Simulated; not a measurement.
# SiTe2 (P-3m1) in the unnamed code: convergence with k mesh

Aim: find how far k mesh must go before the results for SiTe2 settle, at PBE. This setting moves, with any that are tied to it; all else stays.

Program: the unnamed code. These are calculated values, not measurements. Logs are shortened: lines on timing, memory, paths and dates and some standing lists are left out, and cuts for length are marked.

## (1) The structure

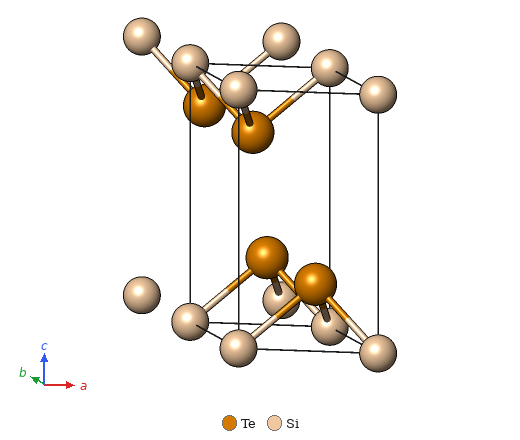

The structure, seen slightly off an axis (tellurium orange, silicon light orange).

The cell comes from a database or a generator and needn't be the stable form of this composition.

## (2) With k mesh 3 × 3 × 1

File input.yaml:

```yaml
crystal:
  lattice:
    - [3.8004703723, 0.0, 0.0]
    - [-1.9002351861, 3.2913038887, 0.0]
    - [0.0, 0.0, 7.0790864]
  atoms:
    - { symbol: Te, position: [0.6666666667, 0.3333333333, 0.2265916] }
    - { symbol: Te, position: [0.3333333333, 0.6666666667, 0.7734084] }
    - { symbol: Si, position: [0.0, 0.0, 0.0] }
hamiltonian:
  xc: pbe
  pseudopotentials: { kind: paw, source: jth }
kpoints:
  mp_grid: { grid: [3, 3, 1] }
scf:
  occupations: { method: fermi_dirac, width: 0.05 }
output:
  forces: true
  stress: true
  eigenvalues: true
```

Potentials or basis: JTH PAW.

On the command line:

```
$ dft run input.yaml --threads 2 --pin off --max-ram 5632MiB --backend cpu --events-out ev --progress --plain --runs-dir out
```

The program printed:

```text
Warning: the checks of this Te dataset prove no rule for summing its radial tables, as where they were carried onto another mesh than they were made on, and Gregory's rule is taken, under which a leading mesh point left out moves its sums only by what lay on the interval it spanned. That does not make them correct, and they differ from Quantum ESPRESSO's on this file; a re-export a fraction of a mesh step off can move them. hamiltonian.pseudopotentials.radial_quadrature: simpson_from_first_knot sums it by `pw.x`'s rule; on a PAW file no value gives `pw.x`'s numbers. What more to know: hamiltonian.pseudopotentials.radial_quadrature, in the input reference
Warning: the checks of this Si dataset prove no rule for summing its radial tables, as where they were carried onto another mesh than they were made on, and Gregory's rule is taken, under which a leading mesh point left out moves its sums only by what lay on the interval it spanned. That does not make them correct, and they differ from Quantum ESPRESSO's on this file; a re-export a fraction of a mesh step off can move them. hamiltonian.pseudopotentials.radial_quadrature: simpson_from_first_knot sums it by `pw.x`'s rule; on a PAW file no value gives `pw.x`'s numbers. What more to know: hamiltonian.pseudopotentials.radial_quadrature, in the input reference
Warning: RAYON_NUM_THREADS=2 ignored (pool sized by the plan → 2); use --threads N
Engine: dft, x86_64-unknown-linux-gnu
Pseudopotentials: kind: paw
Pseudopotential: Te, paw, valence charge 6, recommended cutoff 540 eV (normal), Te.paw
Pseudopotential: Si, paw, valence charge 4, recommended cutoff 390 eV (normal), Si.paw
Functional definition: PBE
  parameter kappa = 0.804
  parameter beta = 0.06672455060314922
  exchange = pbe_x(kappa = kappa, mu = beta*pi^2/3)
  correlation = pbe_c(beta = beta)
Crystal: 3 atoms, lattice volume = 88.549 Å³
Basis set: ecut = 540 eV, 2529 PW (Γ), exchange–correlation on 72×72×144 points (8 copies of the dense FFT grid, shifted against one another)
Bands: 12, of which v1, the nominal top of the filled ones, is band 8 counted from 1 (7 counted from 0)
Symmetry: 12 space group operations
Space group: P-3m1 (ITA 164), of the structure as read, at distance tolerance 4.5e-5 Å
k-points: 3 of 9
Non-local potential: Te, projectors of the file, l = 0: 2, l = 1: 2
Non-local potential: Si, projectors of the file, l = 0: 2, l = 1: 2
PAW form: soft (Blöchl's): semilocal exchange-correlation on the pseudo side does not see the compensation charge
PAW one-centre angular grid: Te, 110 points (default); XC on 64 Gauss nodes
PAW one-centre angular grid: Si, 110 points (default); XC on 97 of its mesh's 825 points in the sphere
Initial density: superposition of atomic densities (chi_scale 0.1, normalization cell, long waves kept (reshape's long-wave potential 0.03 eV rms))
Initial wavefunctions: pseudopotential atomic-orbital guess
Functional: x = pbe(κ = 0.804, μ = 0.2195149727645171), c = pbe(β = 0.06672455060314922)
SCF iter   1: F=—  HF=-10501.667365 eV  |F-HF|=—  |Δ(HF+E_count)|=         —  Δρ=2.37e-2  dr2=7.49e-1  ethr=3.10e-3  ⟨swp⟩=17.3  Hψ=507  notcnv=0
preconditioner: auto → none  [insulator: Δε(μ)=0.270 eV  Ē_g=8.352 eV  σ=0.050 eV  W_gap=0.87  n_scr=10 (ndim 8)  ℏωp=15.8 eV  f_vac=0.002  D(μ)=2.36/eV (n_scr^D=22)  ε∞_Penn≈4.6]
SCF iter   2: F=—  HF=-10501.594589 eV  |F-HF|=—  |Δ(HF+E_count)|=   7.28e-2  Δρ=1.27e-2  dr2=3.13e-1  ethr=3.10e-3  ⟨swp⟩=3.0  Hψ=87  notcnv=0
SCF iter   3: F=—  HF=-10501.544833 eV  |F-HF|=—  |Δ(HF+E_count)|=   4.98e-2  Δρ=7.27e-3  dr2=5.90e-2  ethr=1.96e-3  ⟨swp⟩=3.0  Hψ=68  notcnv=0
SCF iter   4: F=—  HF=-10501.537951 eV  |F-HF|=—  |Δ(HF+E_count)|=   6.88e-3  Δρ=2.85e-3  dr2=7.52e-3  ethr=3.69e-4  ⟨swp⟩=2.7  Hψ=68  notcnv=0
SCF iter   5: F=—  HF=-10501.537241 eV  |F-HF|=—  |Δ(HF+E_count)|=   7.10e-4  Δρ=6.21e-4  dr2=3.49e-4  ethr=4.70e-5  ⟨swp⟩=2.0  Hψ=57  notcnv=0
SCF iter   6: F=—  HF=-10501.537247 eV  |F-HF|=—  |Δ(HF+E_count)|=   6.04e-6  Δρ=7.38e-5  dr2=4.73e-6  ethr=2.18e-6  ⟨swp⟩=2.7  Hψ=67  notcnv=0
SCF iter   7: F=—  HF=-10501.537271 eV  |F-HF|=—  |Δ(HF+E_count)|=   2.36e-5  Δρ=1.10e-5  dr2=2.16e-7  ethr=2.96e-8  ⟨swp⟩=5.3  Hψ=101  notcnv=0
SCF iter   8: F=-10501.537271 eV  HF=-10501.537271 eV  |F-HF|=8.34e-9  |Δ(HF+E_count)|=   4.49e-8  Δρ=2.82e-6  dr2=1.38e-8  ethr=6.25e-10  ⟨swp⟩=14.7  Hψ=357  notcnv=0
SCF 1 converged in 8 iterations: F = -10501.537271 eV  dr2 = 1.38e-8
SCF converged after 8 iterations
Free energy (F): -10501.537271 eV
Harris-Foulkes:  -10501.537271 eV  (|F-HF|=8.34e-9)
Internal energy: -10501.513944 eV  (E = F + TS)
E sigma→0 (E₀):  -10501.525607 eV
Entropy (-TS):   -0.023327 eV (-7.776 meV/atom)
Fermi energy:    5.823917 eV
--- Per-component energies (eV) ---
  E_band       = 9.375457
  E_kinetic    = 176.664865
  E_local      = 16.176783  (includes V_loc(G=0)·N_el)
  E_nonlocal   = -124.583581
  E_hartree    = 78.165376
  E_xc         = -286.866498
  E_vxc        = -211.058240  (∫ρ·V_xc dr)
  E_paw        = -9839.250178  (= ΣΔE_a)
  E_vpaw       = -4.156296  (= ΣTr[D̂ρ^β])
  E_aug_tail   = 0.000028  (compensation charges beyond the density's cutoff)
  E_ewald      = -521.820738
  E_smearing   = -0.023327  (= −TS)
  E_closure    = 0.000000  (closes the sum)
  Σ components = -10501.537271   (vs F -10501.537271, Δ=0.00e0)
--- Forces (eV/Å), atoms counted from 1 ---
  atom   1  Te    -0.00000000     0.00000000    -0.18029212
  atom   2  Te     0.00000000    -0.00000000     0.18029212
  atom   3  Si    -0.00000000    -0.00000000     0.00000000
  max |Σ_I F_I| component: 1.85e-17 eV/Å
--- Stress (GPa, compression-positive) ---
        5.941690       0.000000      -0.000000
        0.000000       5.941690       0.000000
       -0.000000       0.000000      -2.885113
  P = ⅓ Tr σ = 2.9994 GPa (29.994 kbar)
--- Band table (eV) ---
  k-point 0: bands = ["-7.6430", "-5.6485", "-0.6140", "4.8150", "5.1340", "5.1340", "5.7192", "5.7192", "6.7150", "8.8993", "9.1061", "9.1061"]
  k-point 1: bands = ["-6.3685", "-4.9078", "-1.1348", "1.1053", "2.4352", "3.2521", "4.8202", "5.5850", "5.9777", "9.0230", "9.8968", "9.9908"]
  k-point 2: bands = ["-4.7942", "-4.7942", "-2.4618", "1.4023", "1.4023", "1.5363", "4.0487", "4.0487", "6.1272", "10.6712", "10.6712", "11.1842"]
```

Wall time 3.4 s (2 threads of AMD EPYC (Zen 3), shared host); peak memory 0.34 GiB.

What came out:

```
Free energy   : -10501.5373 eV
Pressure      : 3.0 GPa
Largest force : 0.180 eV/Å
```

## (3) With k mesh 3 × 3 × 2

Changes to input.yaml since step 2:

```diff
@@ -13,3 +13,3 @@
 kpoints:
-  mp_grid: { grid: [3, 3, 1] }
+  mp_grid: { grid: [3, 3, 2] }
 scf:
```

Potentials or basis: JTH PAW.

On the command line:

```
$ dft run input.yaml --threads 2 --pin off --max-ram 5632MiB --backend cpu --events-out ev --progress --plain --runs-dir out
```

It took 3.8 s on 2 threads of AMD EPYC (Zen 3), shared host; peak memory 0.34 GiB.

What came out:

```
Free energy   : -10501.6069 eV
Pressure      : 2.8 GPa
Largest force : 0.133 eV/Å
```

## (4) With k mesh 4 × 4 × 2

Changes to input.yaml since step 3:

```diff
@@ -13,3 +13,3 @@
 kpoints:
-  mp_grid: { grid: [3, 3, 2] }
+  mp_grid: { grid: [4, 4, 2] }
 scf:
```

On the command line:

```
$ dft run input.yaml --threads 2 --pin off --max-ram 5632MiB --backend cpu --events-out ev --progress --plain --runs-dir out
```

Wall time 4.7 s (2 threads of AMD EPYC (Zen 3), shared host); peak memory 0.34 GiB.

Results:

```
Free energy            : -10502.3090 eV
Pressure               : 1.3 GPa
Largest force          : 0.085 eV/Å
Band gap on the k mesh : none (metal or under the smearing width)
```

## (5) With k mesh 5 × 5 × 2

Changes to input.yaml since step 4:

```diff
@@ -13,3 +13,3 @@
 kpoints:
-  mp_grid: { grid: [4, 4, 2] }
+  mp_grid: { grid: [5, 5, 2] }
 scf:
```

On the command line:

```
$ dft run input.yaml --threads 2 --pin off --max-ram 5632MiB --backend cpu --events-out ev --progress --plain --runs-dir out
```

Wall time 4.6 s (2 threads of AMD EPYC (Zen 3), shared host); peak memory 0.34 GiB.

What came out:

```yaml
Free_energy: -10502.4406 eV
Pressure: 0.9 GPa
Largest_force: 0.270 eV/Å
Band_gap_on_the_k_mesh: none (metal or under the smearing width)
```

## (6) With k mesh 6 × 6 × 3

Changes to input.yaml since step 5:

```diff
@@ -13,3 +13,3 @@
 kpoints:
-  mp_grid: { grid: [5, 5, 2] }
+  mp_grid: { grid: [6, 6, 3] }
 scf:
```

Potentials or basis: JTH PAW.

On the command line:

```
$ dft run input.yaml --threads 2 --pin off --max-ram 5632MiB --backend cpu --events-out ev --progress --plain --runs-dir out
```

Wall time 6.2 s (2 threads of AMD EPYC (Zen 3), shared host); peak memory 0.36 GiB.

Results (log left out):

| Property | Result |
| --- | --- |
| Free energy | -10502.4623 eV |
| Pressure | 0.8 GPa |
| Largest force | 0.225 eV/Å |
| Band gap on the k mesh | none (metal or under the smearing width) |

## (7) With k mesh 7 × 7 × 4

Changes to input.yaml since step 6:

```diff
@@ -13,3 +13,3 @@
 kpoints:
-  mp_grid: { grid: [6, 6, 3] }
+  mp_grid: { grid: [7, 7, 4] }
 scf:
```

On the command line:

```
$ dft run input.yaml --threads 2 --pin off --max-ram 5632MiB --backend cpu --events-out ev --progress --plain --runs-dir out
```

Wall time 6.3 s (2 threads of AMD EPYC (Zen 3), shared host); peak memory 0.38 GiB.

Results (log left out):

- Free energy: -10502.4866 eV
- Pressure: 0.7 GPa
- Largest force: 0.204 eV/Å
- Band gap on the k mesh: none (metal or under the smearing width)

## (8) With k mesh 9 × 9 × 5

Changes to input.yaml since step 7:

```diff
@@ -13,3 +13,3 @@
 kpoints:
-  mp_grid: { grid: [7, 7, 4] }
+  mp_grid: { grid: [9, 9, 5] }
 scf:
```

On the command line:

```
$ dft run input.yaml --threads 2 --pin off --max-ram 5632MiB --backend cpu --events-out ev --progress --plain --runs-dir out
```

Wall time 9.7 s (2 threads of AMD EPYC (Zen 3), shared host); peak memory 0.42 GiB.

Results (log left out):

| Item | Value |
| --- | --- |
| Free energy | -10502.4642 eV |
| Pressure | 0.8 GPa |
| Largest force | 0.222 eV/Å |
| Band gap on the k mesh | none (metal or under the smearing width) |

## (9) With k mesh 11 × 11 × 5

Changes to input.yaml since step 8:

```diff
@@ -13,3 +13,3 @@
 kpoints:
-  mp_grid: { grid: [9, 9, 5] }
+  mp_grid: { grid: [11, 11, 5] }
 scf:
```

Potentials or basis: JTH PAW.

On the command line:

```
$ dft run input.yaml --threads 2 --pin off --max-ram 5632MiB --backend cpu --events-out ev --progress --plain --runs-dir out
```

Wall time 11 s (2 threads of AMD EPYC (Zen 3), shared host); peak memory 0.44 GiB.

It converged, with:

```
Free energy            : -10502.4578 eV
Pressure               : 0.8 GPa
Largest force          : 0.247 eV/Å
Band gap on the k mesh : none (metal or under the smearing width)
```

## (10) With k mesh 13 × 13 × 6

Changes to input.yaml since step 9:

```diff
@@ -13,3 +13,3 @@
 kpoints:
-  mp_grid: { grid: [11, 11, 5] }
+  mp_grid: { grid: [13, 13, 6] }
 scf:
```

On the command line:

```
$ dft run input.yaml --threads 2 --pin off --max-ram 5632MiB --backend cpu --events-out ev --progress --plain --runs-dir out
```

Run time: 18 s. Hardware: 2 threads of AMD EPYC (Zen 3), shared host; peak memory 0.49 GiB.

Results (log left out):

| Quantity | Value |
| --- | --- |
| Free energy | -10502.4543 eV |
| Pressure | 0.8 GPa |
| Largest force | 0.247 eV/Å |
| Band gap on the k mesh | none (metal or under the smearing width) |

## (11) The series at a glance

```tsv
k mesh	energy less the tightest run, at zero smearing (meV/atom)	pressure (GPa)	largest force (eV/Å)	SCF cycles	CPU time (s)	peak memory (GiB)
3 × 3 × 1	307.90	3.00	0.180	8	2.4	0.34
3 × 3 × 2	286.42	2.83	0.133	7	3	0.34
4 × 4 × 2	51.67	1.30	0.085	8	3.5	0.34
5 × 5 × 2	6.81	0.91	0.270	7	4	0.34
6 × 6 × 3	-2.01	0.76	0.225	7	5.4	0.36
7 × 7 × 4	-11.22	0.70	0.204	7	7.3	0.38
9 × 9 × 5	-2.99	0.78	0.222	8	12	0.42
11 × 11 × 5	-1.14	0.82	0.247	8	15	0.44
13 × 13 × 6	0.00	0.85	0.247	8	25	0.49
```

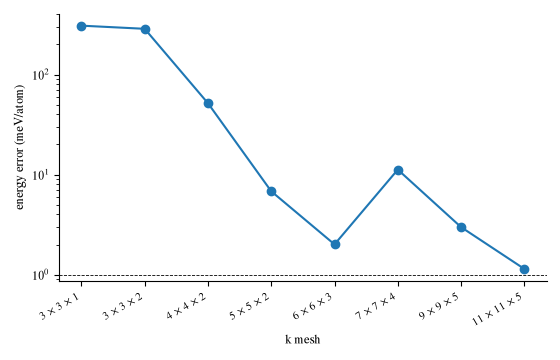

Size of the energy error against the tightest run, which is left out; errors under 0.01 meV/atom are drawn at 0.01, and the dashed line marks 1 meV/atom.

Against the tightest run, the pressure stays within 0.1 GPa from 9 × 9 × 5 on; the largest force stays within 0.005 eV/Å from 11 × 11 × 5 on. Not settled before the last step: the energy (to 1 meV/atom). Meshes of other sizes hit other points, so gaps and Fermi surfaces needn't settle smoothly. The tightest run that finished is the yardstick and may itself not be fully converged.

Caveats: this functional lacks dispersion, which binds the layers, so pressure and spacing across them come out too large.
